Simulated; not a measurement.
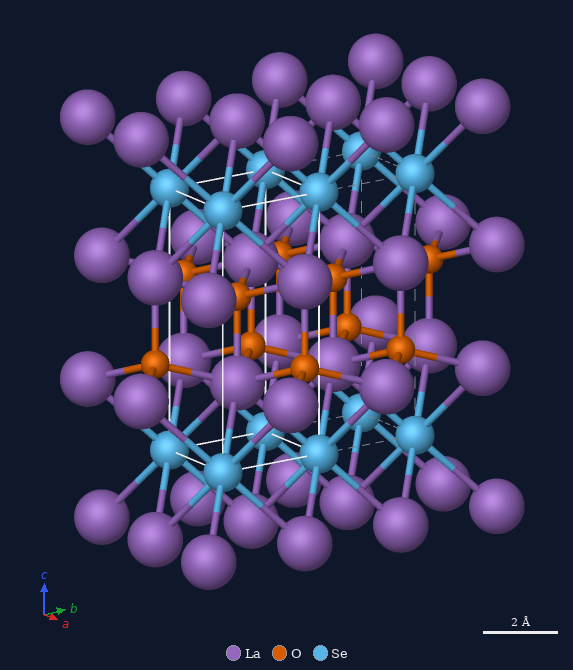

Drawn in the ball-and-stick manner and seen slightly off an axis. The solid frame is a single conventional unit cell within a 1×2×1 block. Neighbours across the faces are drawn wherever a bond reaches them. Cell: a = 4.127 Å, b = 4.127 Å, c = 7.224 Å, α = 90.00°, β = 90.00°, γ = 120.00°.

- The formula is La2SeO2.
- The atoms follow space group P-3m1 (No. 164); the Bravais lattice is primitive hexagonal.
- Prototype: La₂O₂S type.
- With Z = 1, the cell contains 2 La, 1 Se, 2 O.
- The coordination shell of La holds four O and three Se (about 2.4 to 2.5 Å to O, 3.2 Å to Se). About every O there are four La in a distorted tetrahedral arrangement at about 2.4 to 2.5 Å. Around each Se lie six La in a distorted octahedral arrangement at about 3.2 Å.
- The bonds build a three-dimensional framework.

About the cell: it is a structure as deposited in the Crystallography Open Database, scaled to 104.3 % of the listed volume, and it is unrelaxed. A calculation with the program used it as input.

The run behind this (5 atoms in its input) took 35 s (wall time) on one thread (processor not recorded). The program was a development build.
